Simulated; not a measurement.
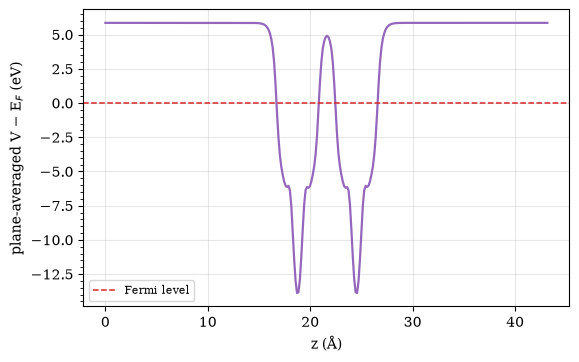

The picture shows: ZrS2 (slab). Plane average of the electrostatic potential (local pseudopotential plus Hartree) felt by an electron across the slab.

The calculation used DFT PBE+D3(BJ), scalar-relativistic, plane waves, PAW.

Core electrons are frozen (PAW), and the valence fields are smoothed inside the atomic spheres.

```
CELL_PARAMETERS angstrom
3.64211 0.00000 0.00000
-1.82106 3.15416 0.00000
0.00000 0.00000 43.28182
ATOMIC_POSITIONS crystal
S 0.66667 0.33333 0.39993
Zr 0.00000 0.00000 0.43369
S 0.33333 0.66667 0.46738
S 0.66667 0.33333 0.53262
Zr 0.00000 0.00000 0.56631
S 0.33333 0.66667 0.60007
```

**How far above the Fermi level of the calculation is the vacuum level?**

5.9 eV. The slab has a gap, so where the Fermi level lies in it, or at its edge, is a convention, and this isn't a work function in the metallic sense.

**What are the slab's thickness and the vacuum gap?**

The outermost nuclei are 8.7 Å apart, in 6 atomic planes; the rest of the cell's height, 34.6 Å, is vacuum.

Cost: the run behind this (6 atoms in its input) needed 15 s of wall time on 2 threads of Intel Xeon Platinum 8259CL (Skylake/Cascade Lake), with a peak memory of 0.83 GiB. The host was shared, so the time is rough. The program was a development build.
